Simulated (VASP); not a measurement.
# Si2Mo (P1) in VASP: convergence with PREC

Aim: find how far PREC must go before the results for Si2Mo settle, at LDA. This setting moves, with any that are tied to it; all else stays.

Program: VASP 6.6.1. These are calculated values, not measurements. Logs are shortened: lines on timing, memory, paths and dates and some standing lists are left out, and cuts for length are marked.

## (1) The cell of the first run

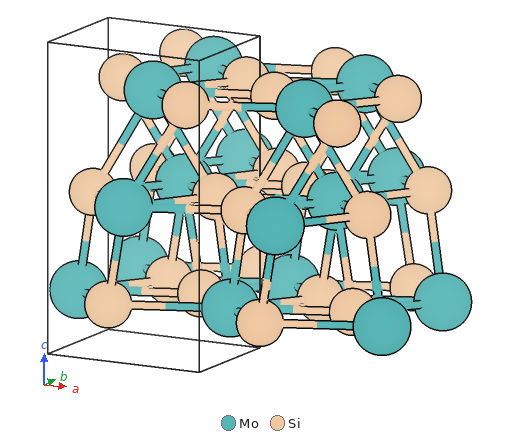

The structure, seen slightly off an axis (molybdenum teal, silicon light orange).

The cell comes from a database or a generator and needn't be the stable form of this composition.

The cell isn't the ideal one: atoms moved at random, drawn with an rms of 0.02 Å.

## (2) With PREC Low

Input file INCAR:

```
SYSTEM = Si2Mo
PREC = Low
ENCUT = 520
EDIFF = 1E-7
ISMEAR = 0
SIGMA = 0.02
LREAL = .FALSE.
LASPH = .TRUE.
NELM = 100
ALGO = Fast
ISIF = 2
LWAVE = .FALSE.
LCHARG = .FALSE.
GGA = CA
NBANDS = 43
```

Input file KPOINTS:

```
Automatic mesh
0
G
  5 5 3
  0 0 0
```

Input file POSCAR:

```
Si2Mo
1.0
    4.5854715599      0.0000000000      0.0000000000
   -2.2927357800      3.9711348592      0.0000000000
    0.0000000000      0.0000000000      6.5797601000
Mo Si
3 6
Direct
    0.4954580000      0.4988590000      0.8368860000
    0.0037150000      0.5025370000      0.1667930000
    0.5021300000     -0.0025310000      0.4999540000
    0.1653300000      0.3318610000      0.5036080000
    0.6773910000      0.8377320000      0.1678870000
    0.8424260000      0.1678210000      0.8350330000
    0.8386650000      0.6733970000      0.5016020000
    0.3322630000      0.1682250000      0.1652680000
    0.1612990000      0.8318010000      0.8314010000
```

Potentials or basis: VASP PAW LDA potentials, release 64 (Mo_sv, Si).

On the command line:

```
$ cat potpaw_LDA.64/Mo_sv/POTCAR potpaw_LDA.64/Si/POTCAR > POTCAR
$ mpirun -np 1 vasp_std > vasp.out
```

OUTCAR:

```text
SYSTEM = Si2Mo
   PREC = Low
   ENCUT = 520
   EDIFF = 1E-7
   ISMEAR = 0
   LREAL = .FALSE.
   LASPH = .TRUE.
   NELM = 100
   ISIF = 2
   GGA = CA

 Found     38 irreducible k-points:

 Following reciprocal coordinates:
            Coordinates               Weight
  0.000000  0.000000  0.000000      1.000000
  0.200000  0.000000  0.000000      2.000000
  0.000000  0.200000  0.000000      2.000000
 -0.200000  0.200000  0.000000      2.000000
  0.400000 -0.000000  0.000000      2.000000
  0.000000  0.400000  0.000000      2.000000
   k-points           NKPTS =     38   k-points in BZ     NKDIM =     38   number of bands    NBANDS=     43
   number of dos      NEDOS =    301   number of ions     NIONS =      9
   total plane-waves  NPLWV =  31360
   dimension x,y,z NGX =    28 NGY =   28 NGZ =   40
   dimension x,y,z NGXF=    28 NGYF=   28 NGZF=   40
   ions per type =               3   6
   NGX,Y,Z   is equivalent  to a cutoff of  10.15, 10.15, 10.11 a.u.
   NGXF,Y,Z  is equivalent  to a cutoff of  10.15, 10.15, 10.11 a.u.
 SYSTEM =  Si2Mo
   PREC   = low       normal or accurate (medium, high low for compatibility)
   ISTART =      0    job   : 0-new  1-cont  2-samecut
   ICHARG =      2    charge: 1-file 2-atom 10-const
   ISPIN  =      1    spin polarized calculation?
   LNONCOLLINEAR =      F non collinear calculations
   LSORBIT =      F    spin-orbit coupling
   LASPH  =      T    aspherical Exc in radial PAW
   ENCUT  =  520.0 eV  38.22 Ry    6.18 a.u.   8.53  8.53 12.23*2*pi/ulx,y,z
   NELM   =    100;   NELMIN=  2; NELMDL= -5     # of ELM steps
   EDIFF  = 0.1E-06   stopping-criterion for ELM
   LREAL  =      F    real-space projection
[... 43 lines left out ...]
  ---------------------------------------------------
  free energy    TOTEN  =       -77.15755341 eV

  energy without entropy =      -77.15755341  energy(sigma->0) =      -77.15755341

 E-fermi :  12.6576     XC(G=0): -12.5846

 val. band max:       12.4924481854   @ k =   0.0000   0.0000   0.3333
 cond. band min:      13.0014189851   @ k =   0.4000  -0.0000   0.0000
 fundamental gap:      0.5089707996
 Fermi energy:        12.6575769853

 k-point     1 :       0.0000    0.0000    0.0000
  band No.  band energies     occupation
      1     -47.9549      2.00000
      2     -47.9282      2.00000
      3     -47.9127      2.00000
      4     -22.3939      2.00000
      5     -22.3896      2.00000
      6     -22.3810      2.00000
[... 265 lines left out ...]
     42      16.0711      0.00000
     43      16.5159      0.00000

 [... further k-points ...]

------------------------ aborting loop because EDIFF is reached ----------------------------------------

  FORCE on cell =-STRESS in cart. coord.  units (eV):
  Direction    XX          YY          ZZ          XY          YZ          ZX
  --------------------------------------------------------------------------------------
  -------------------------------------------------------------------------------------
  Total       -3.0364506     -3.0370098     -3.4535513     -0.0028434     -0.1593584      0.0347882
  in kB      -40.6039325    -40.6114103    -46.1814750     -0.0380223     -2.1309682      0.4651939
  external PRESSURE =     -42.4656059 kB  Pullay stress =       0.0000000 kB

 VOLUME and BASIS-vectors are now :
 -----------------------------------------------------------------------------
  energy-cutoff  :      520.00
  volume of cell :      119.81
      direct lattice vectors                 reciprocal lattice vectors
     4.585471560  0.000000000  0.000000000     0.218080079  0.125908592  0.000000000
    -2.292735780  3.971134859  0.000000000     0.000000000  0.251817185  0.000000000
     0.000000000  0.000000000  6.579760100     0.000000000  0.000000000  0.151981225

 POSITION                                       TOTAL-FORCE (eV/Angst)
 -----------------------------------------------------------------------------------
      1.12816      1.98104      5.50651         0.534855      0.188952     -0.451265
     -1.13515      1.99564      1.09746        -0.132522     -0.076536      0.160670
      0.01557      3.96108      3.28958        -0.163904      0.312605      0.223306
     -0.00275      1.31786      3.31362         0.129394     -0.086530     -0.275352
      1.18546      3.32675      1.10466        -0.115731      0.035419     -0.009205
      3.47815      0.66644      5.49432        -0.317693     -0.249790     -0.012483
      2.30175      2.67415      3.30042        -0.085321     -0.120640     -0.103413
      1.13789      0.66804      1.08742         0.031285     -0.192224      0.239941
     -1.16747      3.30319      5.47042         0.119636      0.188746      0.227801
 -----------------------------------------------------------------------------------
    total drift:                                0.001036      0.000344      0.001675

  FREE ENERGIE OF THE ION-ELECTRON SYSTEM (eV)
  ---------------------------------------------------
  free  energy   TOTEN  =       -77.1575534070 eV

  energy  without entropy=      -77.1575534070  energy(sigma->0) =      -77.15755341
```

OSZICAR:

```text
N       E                     dE             d eps       ncg     rms          rms(c)
DAV:   1     0.575049198668E+03    0.57505E+03   -0.36000E+04  3508   0.148E+03
DAV:   2    -0.487963243091E+02   -0.62385E+03   -0.60339E+03  3547   0.414E+02
DAV:   3    -0.791322755148E+02   -0.30336E+02   -0.29632E+02  4216   0.782E+01
DAV:   4    -0.797290489433E+02   -0.59677E+00   -0.59248E+00  4016   0.999E+00
DAV:   5    -0.797381173417E+02   -0.90684E-02   -0.90482E-02  3927   0.133E+00    0.385E+01
RMM:   6    -0.773736472258E+02    0.23645E+01   -0.13228E+01  3494   0.160E+01    0.893E+00
RMM:   7    -0.772057753238E+02    0.16787E+00   -0.13946E+00  4036   0.470E+00    0.604E+00
RMM:   8    -0.771628588642E+02    0.42916E-01   -0.33626E-01  4026   0.203E+00    0.877E-01
RMM:   9    -0.771569257464E+02    0.59331E-02   -0.10762E-01  4101   0.106E+00    0.552E-01
RMM:  10    -0.771597642822E+02   -0.28385E-02   -0.34307E-02  4247   0.549E-01    0.378E-01
RMM:  11    -0.771579858527E+02    0.17784E-02   -0.45757E-03  3892   0.347E-01    0.292E-01
RMM:  12    -0.771575420655E+02    0.44379E-03   -0.20261E-03  4014   0.152E-01    0.922E-02
RMM:  13    -0.771575569922E+02   -0.14927E-04   -0.34046E-04  4124   0.809E-02    0.601E-02
RMM:  14    -0.771575547512E+02    0.22409E-05   -0.90131E-05  4193   0.342E-02    0.334E-02
RMM:  15    -0.771575534058E+02    0.13455E-05   -0.33517E-05  4141   0.200E-02    0.130E-02
RMM:  16    -0.771575535144E+02   -0.10864E-06   -0.75913E-06  4125   0.117E-02    0.765E-03
RMM:  17    -0.771575534809E+02    0.33481E-07   -0.15200E-06  3694   0.520E-03    0.214E-03
RMM:  18    -0.771575534070E+02    0.73889E-07   -0.32753E-07  3059   0.230E-03
   1 F= -.77157553E+02 E0= -.77157553E+02  d E =-.746603E-33
```

stdout:

```text
POSCAR found type information on POSCAR MoSi
 POSCAR found :  2 types and       9 ions
 scaLAPACK will be used
 LDA part: xc-table for (Slater(with rela. corr.)+CA(PZ))
 , standard interpolation
 POSCAR, INCAR and KPOINTS ok, starting setup
 FFT: planning ... GRIDC
 FFT: planning ... GRID_SOFT
 FFT: planning ... GRID
 WAVECAR not read
 entering main loop
```

Wall time 2.3 min (1 thread of Intel Xeon Platinum 8488C (Sapphire Rapids), shared host); peak memory 0.22 GiB.

Results:

* Free energy: -77.1576 eV
* Pressure: -4.2 GPa
* Largest force: 0.725 eV/Å
* Band gap on the k mesh: 0.51 eV, indirect (least direct gap 0.86 eV)

## (3) With PREC Medium

Edit INCAR of step 2 so:

```diff
@@ -1,3 +1,3 @@
 SYSTEM = Si2Mo
-PREC = Low
+PREC = Medium
 ENCUT = 520
```

KPOINTS is that of step 2.

POSCAR is that of step 2.

Potentials or basis: VASP PAW LDA potentials, release 64 (Mo_sv, Si).

On the command line:

```
$ cat potpaw_LDA.64/Mo_sv/POTCAR potpaw_LDA.64/Si/POTCAR > POTCAR
$ mpirun -np 1 vasp_std > vasp.out
```

It took 2.1 min on 1 thread of Intel Xeon Platinum 8488C (Sapphire Rapids), shared host; peak memory 0.22 GiB.

Results:

| Property | Result |
| --- | --- |
| Free energy | -77.1573 eV |
| Pressure | -4.3 GPa |
| Largest force | 0.718 eV/Å |
| Band gap on the k mesh | 0.51 eV, indirect (least direct gap 0.86 eV) |

## (4) With PREC Single

Edit INCAR of step 3 so:

```diff
@@ -1,3 +1,3 @@
 SYSTEM = Si2Mo
-PREC = Medium
+PREC = Single
 ENCUT = 520
```

KPOINTS is that of step 3.

POSCAR is that of step 3.

On the command line:

```
$ cat potpaw_LDA.64/Mo_sv/POTCAR potpaw_LDA.64/Si/POTCAR > POTCAR
$ mpirun -np 1 vasp_std > vasp.out
```

Run time: 3.4 min. Hardware: 1 thread of Intel Xeon Platinum 8488C (Sapphire Rapids), shared host; peak memory 0.23 GiB.

Results:

* Free energy: -77.1579 eV
* Pressure: -4.3 GPa
* Largest force: 0.720 eV/Å
* Band gap on the k mesh: 0.51 eV, indirect (least direct gap 0.86 eV)

## (5) With PREC Normal

Edit INCAR of step 4 so:

```diff
@@ -1,3 +1,3 @@
 SYSTEM = Si2Mo
-PREC = Single
+PREC = Normal
 ENCUT = 520
```

KPOINTS is that of step 4.

POSCAR is that of step 4.

On the command line:

```
$ cat potpaw_LDA.64/Mo_sv/POTCAR potpaw_LDA.64/Si/POTCAR > POTCAR
$ mpirun -np 1 vasp_std > vasp.out
```

Wall time 2.2 min (1 thread of Intel Xeon Platinum 8488C (Sapphire Rapids), shared host); peak memory 0.25 GiB.

Results:

* Free energy: -77.1581 eV
* Pressure: -4.3 GPa
* Largest force: 0.724 eV/Å
* Band gap on the k mesh: 0.51 eV, indirect (least direct gap 0.86 eV)

## (6) With PREC High

Edit INCAR of step 5 so:

```diff
@@ -1,3 +1,3 @@
 SYSTEM = Si2Mo
-PREC = Normal
+PREC = High
 ENCUT = 520
```

KPOINTS is that of step 5.

POSCAR is that of step 5.

Potentials or basis: VASP PAW LDA potentials, release 64 (Mo_sv, Si).

On the command line:

```
$ cat potpaw_LDA.64/Mo_sv/POTCAR potpaw_LDA.64/Si/POTCAR > POTCAR
$ mpirun -np 1 vasp_std > vasp.out
```

It took 3.1 min on 1 thread of Intel Xeon Platinum 8488C (Sapphire Rapids), shared host; peak memory 0.24 GiB.

What came out:

* Free energy: -77.1581 eV
* Pressure: -4.3 GPa
* Largest force: 0.723 eV/Å
* Band gap on the k mesh: 0.51 eV, indirect (least direct gap 0.86 eV)

## (7) With PREC Accurate

Edit INCAR of step 6 so:

```diff
@@ -1,3 +1,3 @@
 SYSTEM = Si2Mo
-PREC = High
+PREC = Accurate
 ENCUT = 520
```

KPOINTS is that of step 6.

POSCAR is that of step 6.

On the command line:

```
$ cat potpaw_LDA.64/Mo_sv/POTCAR potpaw_LDA.64/Si/POTCAR > POTCAR
$ mpirun -np 1 vasp_std > vasp.out
```

Run time: 4.3 min. Hardware: 1 thread of Intel Xeon Platinum 8488C (Sapphire Rapids), shared host; peak memory 0.28 GiB.

Results (log left out):

```yaml
Free_energy: -77.1581 eV
Pressure: -4.3 GPa
Largest_force: 0.723 eV/Å
Band_gap_on_the_k_mesh: 0.51 eV, indirect (least direct gap 0.86 eV)
```

## (8) Result

| PREC | energy less the tightest run, at zero smearing (meV/atom) | largest force (eV/Å) | SCF cycles | CPU time (s) | peak memory (GiB) |
| --- | --- | --- | --- | --- | --- |
| Low | 0.06 | 0.725 | 18 | 130 | 0.22 |
| Medium | 0.08 | 0.718 | 18 | 130 | 0.22 |
| Single | 0.01 | 0.720 | 18 | 200 | 0.23 |
| Normal | 0.00 | 0.724 | 18 | 130 | 0.25 |
| High | -0.01 | 0.723 | 18 | 180 | 0.24 |
| Accurate | 0.00 | 0.723 | 18 | 260 | 0.28 |

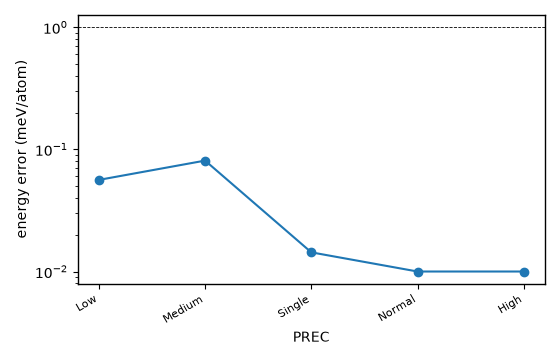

Size of the energy error against the tightest run, which is left out; errors under 0.01 meV/atom are drawn at 0.01, and the dashed line marks 1 meV/atom.

Against the tightest run, the energy stays within 1 meV/atom from Low on; the largest force stays within 0.005 eV/Å from Single on. The tightest run that finished is the yardstick and may itself not be fully converged.

Caveats: an odd mesh through Γ misses points on the zone boundary, where band edges often lie.
